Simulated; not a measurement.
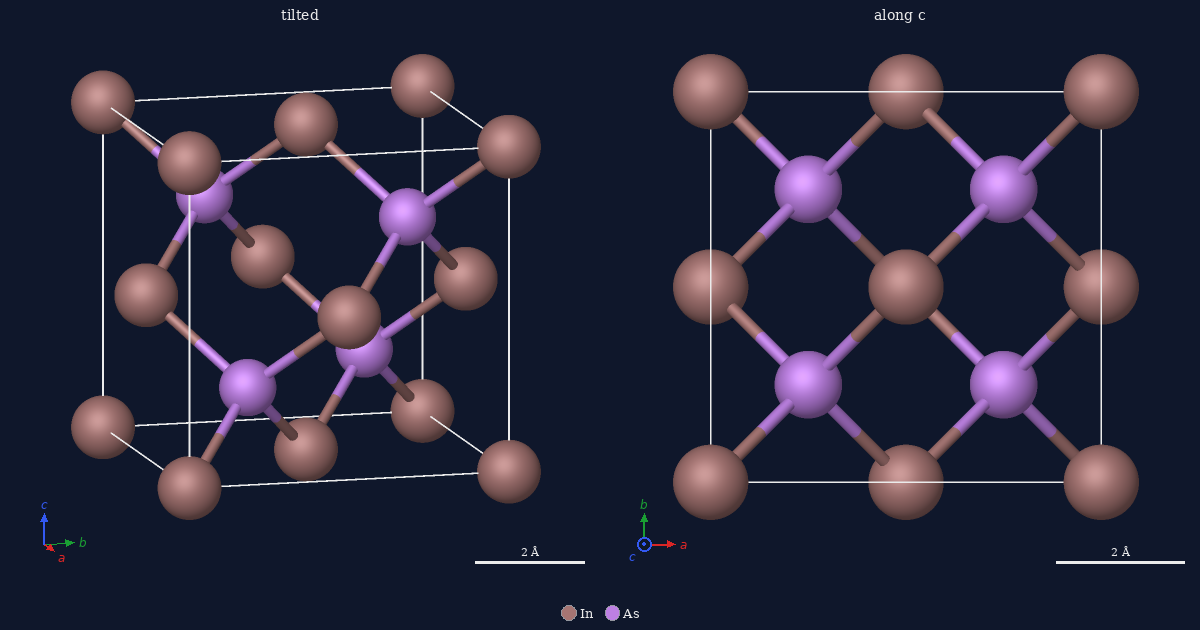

We look at a ball-and-stick model of the crystal slightly off an axis and along the c axis. Thin lines show the conventional unit cell, with boundary atoms drawn in all their periodic places. Cell: a = 6.11 Å, b = 6.11 Å, c = 6.11 Å, α = 90.00°, β = 90.00°, γ = 90.00°.

The initial geometry was a structure as deposited in the Crystallography Open Database. Earlier steps of the study may have refined or changed the cell and positions. The program was used for an electronic-structure calculation on it.

### Give a description of the structure.

Its composition is InAs. The structure has F-43m (No. 216) symmetry and a face-centred cubic lattice. In terms of structure types, this is zinc blende (sphalerite type). With Z = 4, the cell contains 4 In, 4 As. Each In atom has four As in a tetrahedral arrangement at about 2.6 Å around it. Each As atom has four In in a tetrahedral arrangement at about 2.6 Å around it. The bonds build a three-dimensional framework.

The numbers come from an electronic-structure code, DFT r2SCAN, scalar-relativistic, plane waves, PAW, using plane waves up to 500 eV, k-points about 0.18 Å⁻¹ apart, Gaussian smearing of 0.01 eV, no spin polarisation.

### Predict the gap.

A semiconductor at this level, with a gap of 0.08 eV, direct.

### What does a Bader analysis give?

In +0.84 e; As -0.84 e.

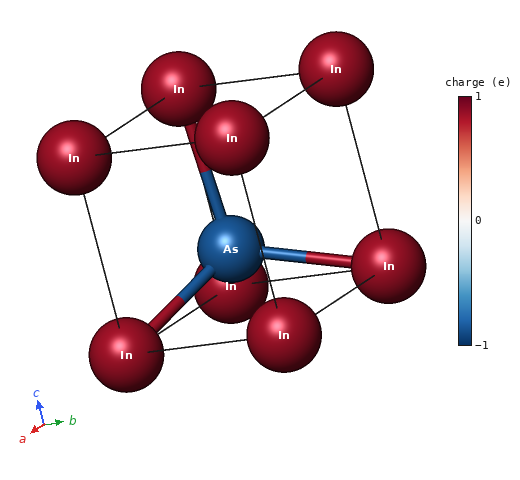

The atoms coloured by those charges. The run's cell of 2 atoms is drawn, so axes and origin can differ from the first picture.

### Do the forces and the stress vanish for this geometry?

Yes. All forces vanish to within 0.01 eV/Å. The pressure is 0.0 GPa, close to zero.

A run of the r2SCAN single point behind this (2 atoms in its input) took 66 s of wall time on one thread of Intel Xeon at 2.7 GHz, with a peak memory of 0.53 GiB. The command was `dft run input.yaml --threads 1 --pin off --max-ram 2560MiB --backend cpu --events-out ev --progress --plain --runs-dir out`. The host was shared, so the time is rough. The program was a development build.
